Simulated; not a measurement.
# PaBr3O: what the fields show

```yaml
crystal:
  lattice:
    - [17.15638, 0.00000, 0.00000]
    - [0.00000, 3.92717, 0.00000]
    - [-3.80167, 0.00000, 8.67281]
  atoms:
    - { symbol: O, position: [0.23100, 0.50000, 0.42100] }
    - { symbol: O, position: [0.73100, 0.00000, 0.42100] }
    - { symbol: O, position: [0.26900, 0.00000, 0.57900] }
    - { symbol: O, position: [0.76900, 0.50000, 0.57900] }
    - { symbol: Pa, position: [0.19600, 0.00000, 0.31510] }
    - { symbol: Pa, position: [0.69600, 0.50000, 0.31510] }
    - { symbol: Pa, position: [0.30400, 0.50000, 0.68490] }
    - { symbol: Pa, position: [0.80400, 0.00000, 0.68490] }
    - { symbol: Br, position: [0.33000, 0.00000, 0.24950] }
    - { symbol: Br, position: [0.83000, 0.50000, 0.24950] }
    - { symbol: Br, position: [0.17000, 0.50000, 0.75050] }
    - { symbol: Br, position: [0.67000, 0.00000, 0.75050] }
    - { symbol: Br, position: [0.11690, 0.50000, 0.06590] }
    - { symbol: Br, position: [0.61690, 0.00000, 0.06590] }
    - { symbol: Br, position: [0.38310, 0.00000, 0.93410] }
    - { symbol: Br, position: [0.88310, 0.50000, 0.93410] }
    - { symbol: Br, position: [0.04790, 0.00000, 0.35030] }
    - { symbol: Br, position: [0.54790, 0.50000, 0.35030] }
    - { symbol: Br, position: [0.45210, 0.50000, 0.64970] }
    - { symbol: Br, position: [0.95210, 0.00000, 0.64970] }
```

Space group C2/m; not relaxed (largest force 0.8 eV/Å).

These are results of DFT, PAW plane waves, r2SCAN, not measurements.

In a PAW calculation such maps are meaningful between the atoms, not at the nuclei.

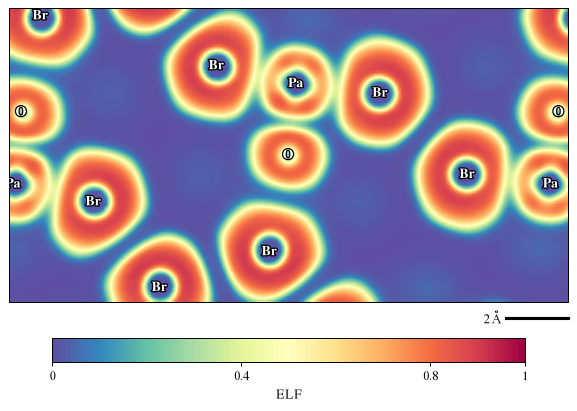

Figure 1. ELF on the (010) plane of the conventional cell.

Interpret the plot.

The section cuts through O, Pa and Br sites. Pa–Br (2.61 Å): the ELF is about 0.45 at the midpoint. Pa–O (2.30 Å): the ELF peaks at about 0.85 in the valence shell of O, 0.6 Å from its nucleus, and drops to about 0.25 between the two atoms (no localised pair shows between them). Pa–Br (2.69 Å): the ELF is about 0.40 at the midpoint. The features right at Pa lie inside the PAW spheres, where the map follows smoothed inner orbitals and isn't to be read closely.

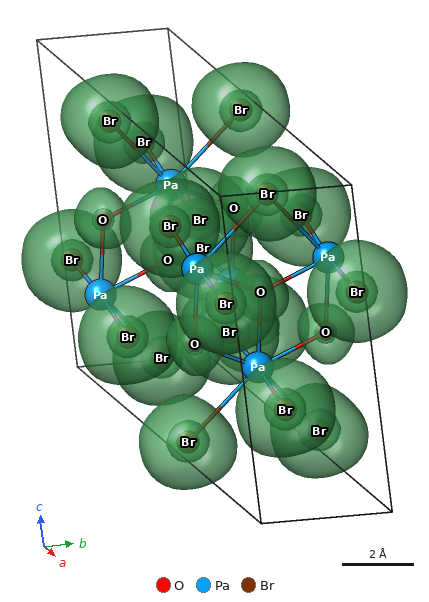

Figure 2. Isosurface of the electron localisation function at 0.65 (green), seen slightly off an axis. Core shells are left out. Sticks mark near contacts.

Identify the bonds, lone pairs and shells in this picture.

The ELF exceeds this value in twelve regions wrapped around Br (the valence shell of each) and four regions wrapped around O (the valence shell of each), counted in one cell of 20 atoms. Regions shared between cells count once. Along the contacts the grid gives the following. Pa–O (2.18 Å): the ELF peaks at about 0.80 in the valence shell of O, 0.6 Å from its nucleus, and drops to about 0.35 between the two atoms.

Time and hardware: the run behind this (10 atoms in its input) needed 2 min (wall time) on one thread (processor not recorded). The program was a development build.
